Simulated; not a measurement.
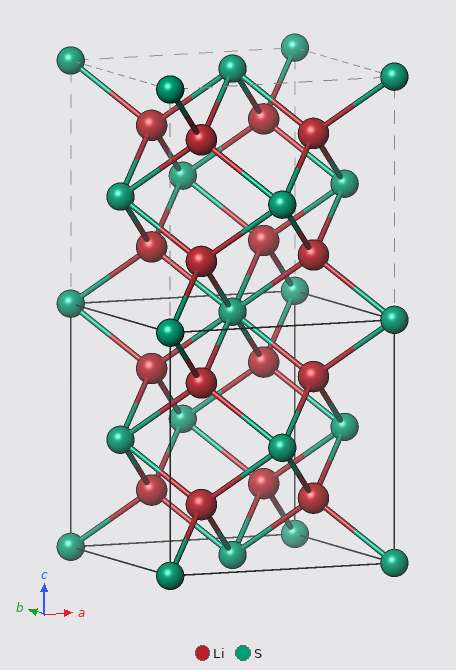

Drawn in the ball-and-stick manner and seen slightly off an axis. A 1×1×2 array of cells is drawn; the conventional unit cell has the solid edges. Cell: a = 5.691 Å, b = 5.691 Å, c = 5.691 Å, α = 90.00°, β = 90.00°, γ = 90.00°.

The material is Li$_{2}$S. Space group: Fm-3m (No. 225). Lattice: face-centred cubic. This arrangement goes by the name antifluorite. Atoms per cell: 12 (8 Li, 4 S). Each Li has four S in a tetrahedral arrangement at about 2.5 Å. The neighbours of S are eight Li in a cubic arrangement at about 2.5 Å. The bonds build a three-dimensional framework.

It goes back to a structure as deposited in the Crystallography Open Database. Earlier steps of the study may have refined or changed the cell and positions. An electronic-structure calculation with the program was run on it.

Run time: the HSE06 single point behind this (3 atoms in its input) took 5.7 s of wall time on 4 threads of Arm Neoverse N1, with a peak memory of 0.54 GiB. The host was shared, and the program was a development build.
